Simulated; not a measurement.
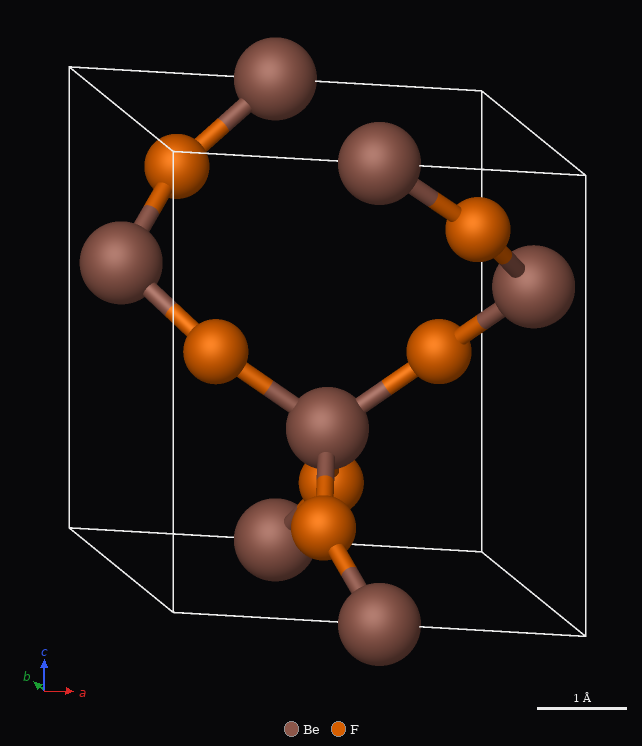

Shown here is a ball-and-stick view of the crystal, taken slightly off an axis. The conventional unit cell is outlined; an atom on or near a face, edge or corner is repeated at each equivalent position.

Cell constants: a = 4.846 Å, b = 4.846 Å, c = 5.318 Å, α = 90.00°, β = 90.00°, γ = 120.00°.

What composition does the cell have?

BeF2. The cell holds 3 Be, 6 F, counting shared atoms by their share.

Which space group does it belong to?

P6_222 (No. 180), with Be on 3c and F on 6j.

How many neighbours does F have, and of what kind?

Two Be in a bent arrangement at about 1.5 Å.

Does the bonding give isolated units, chains, sheets or a framework?

The bonds build a three-dimensional framework.

The model was built from a structure listed in the Materials Project. Earlier steps of the study may have refined or changed the cell and positions. It went into a calculation with the program.

The r2SCAN+rVV10 single point behind this (9 atoms in its input) took 16 s of wall time on 4 threads of Arm Neoverse V2, with a peak memory of 0.74 GiB. The host was shared, so the time is rough. The program was a development build.
